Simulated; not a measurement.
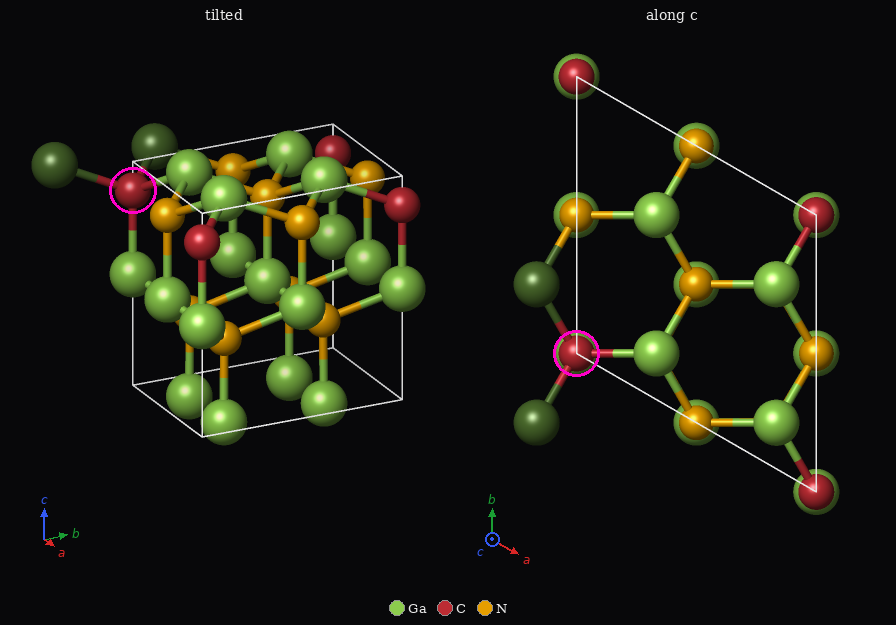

The image is a ball-and-stick drawing of a crystal, viewed slightly off an axis and along the c axis. Atoms at the boundary of the conventional unit cell (the box) are drawn once for each face, edge or corner they touch. The neighbours of the ringed atom that lie outside the box are added in fainter colours.

Cell parameters: a = 6.437 Å, b = 6.437 Å, c = 5.243 Å, α = 90.00°, β = 90.00°, γ = 120.00°.

The composition is Ga₈CN₇.

**Give the space group.**

P3m1 (No. 156).

**Identify the circled atom and its coordination.**

It is the only carbon atom in the cell, bonded to four Ga in a tetrahedral arrangement at about 2.0 Å.

**Give the coordination environment of N.**

Each N has four Ga in a tetrahedral arrangement at about 2.0 Å.

**What extended units do the bonds make?**

The bonds build a three-dimensional framework.

The structure was taken from a structure listed in the Materials Project, repeated into a supercell with a point defect put in. The atoms were relaxed in a fixed cell with the program, DFT PBE, scalar-relativistic, plane waves, PAW.

Run time: the PBE relaxation behind this (16 atoms in its input) took 5.5 min of wall time on 4 threads of AMD EPYC (Zen 3), with a peak memory of 0.91 GiB. Launch command: `dft run input.yaml --threads 4 --pin off --max-ram 8192MiB --backend cpu --events-out ev --progress --plain --runs-dir out`. The host was shared with other jobs. The program was a development build.
